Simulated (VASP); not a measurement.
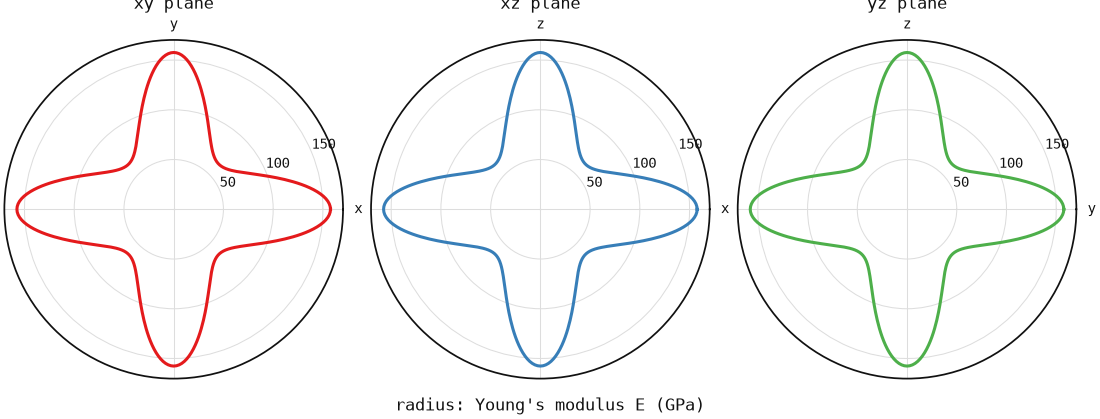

The plot gives the computed Young's modulus as a function of direction in the xy, xz and yz planes.

Calculation (VASP 6.6.1): plane-wave DFT, no spin polarisation; elastic constants in Voigt order on the axes of the given cell. Level: PBEsol.

### For which of these solids was it computed?
A. YS, Fm-3m (No. 225), 20.1 Å³/atom
B. SnS, Fm-3m (No. 225), 23.5 Å³/atom
C. BeSe, F-43m (No. 216), 16.9 Å³/atom

B, SnS: E along x, y, z: 158, 158, 158 GPa. The others give: YS, E along x, y, z: 238, 238, 238 GPa; BeSe, E along x, y, z: 99.8, 99.8, 99.8 GPa.

Run times: 3 timed runs behind this (inputs of 2 atoms) needed 7.3 to 8.2 min of wall time each, on one MPI rank of various AMD EPYC and Intel Xeon processors. The hosts were shared, so the times are rough.
